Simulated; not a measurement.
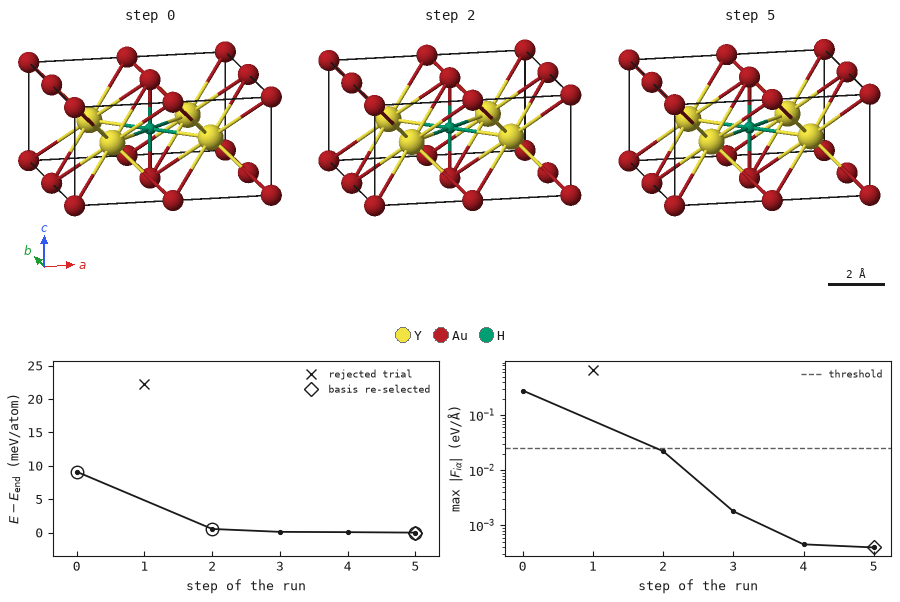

Frames of a relaxation of crystalline Y4HAu4 (set up in P4/mmm), marked on the history of the run. The picture is a ball-and-stick view of the cell of the calculation, seen slightly off an axis.

Case: 1 H put on empty site 1 of 4 host cells, relaxed.

All numbers below come from DFT PBE, scalar-relativistic, plane waves, PAW.

Input file:
```yaml
crystal:
  lattice:
    - [7.2166571719, 0.0, 0.0]
    - [0.0, 7.2166571719, 0.0]
    - [0.0, 0.0, 3.6083285859]
  atoms:
    - { symbol: "Y", position: [0.25, 0.25, 0.5] }
    - { symbol: "Y", position: [0.25, 0.75, 0.5] }
    - { symbol: "Y", position: [0.75, 0.25, 0.5] }
    - { symbol: "Y", position: [0.75, 0.75, 0.5] }
    - { symbol: Au, position: [0.5, 0.0, 0.0] }
    - { symbol: Au, position: [0.5, 0.5, 0.0] }
    - { symbol: Au, position: [0.0, 0.0, 0.0] }
    - { symbol: Au, position: [0.0, 0.5, 0.0] }
    - { symbol: H, position: [0.5, 0.5, 0.5] }
basis:
  ecutwfc: 420
kpoints:
  mp_grid: { grid: [4, 4, 8] }
hamiltonian:
  xc: pbe
scf:
  occupations: { method: gaussian, width: 0.1 }
output:
  forces: true
  stress: true
  eigenvalues: true
relax:
  adjacent_minimum: "off"
  f_tol: 0.025
  max_steps: 70
  cell: { stress_tol: 0.12 }
```

Command:
```bash
dft run input.yaml --threads 2 --pin off --max-ram 5120MiB --backend cpu --events-out ev --progress --plain --runs-dir out
```

Q: Describe the path.

A: The energy falls by 9.1 meV per atom in 3 accepted moves (5 points after the start). The largest force component goes from 0.28 to 0.0004 eV/Å. Pressure: 1.73 GPa at the start and −0.01 GPa at the end. The line search rejected the trial step at point 1 of the run, counted from 0. At 1 point the geometry stayed and the basis and grid were re-selected for the new cell (energy shift of 0.1 meV per atom at most each time). The largest moves relative to the cell, 0.038 Å, are those of Y1, Y2, Y3 and Y4. Y4 goes along [1 1 0]. Au and H stay in place. Cell: a = b 7.217 → 7.166 Å (−0.7 %), c 3.608 → 3.711 Å (+2.9 %). Volume +1.4 %. Some distances before and after: Y1–Y2 3.608 → 3.529 Å, Au6–H9 1.804 → 1.856 Å, Y1–Au6 3.125 → 3.172 Å, Y1–H9 2.551 → 2.572 Å. The space group stays P4/mmm (No. 123). Cost: 73 s on 2 threads of Intel(R) Xeon(R) CPU @ 2.80GHz (Skylake/Cascade Lake), on a shared host, peak memory 0.75 GiB. From step 0 to 2: Y atoms move most (0.03 Å), volume +1.5 %, energy −8.6 meV per atom. From step 2 to 5: volume −0.1 %, energy −0.5 meV per atom.
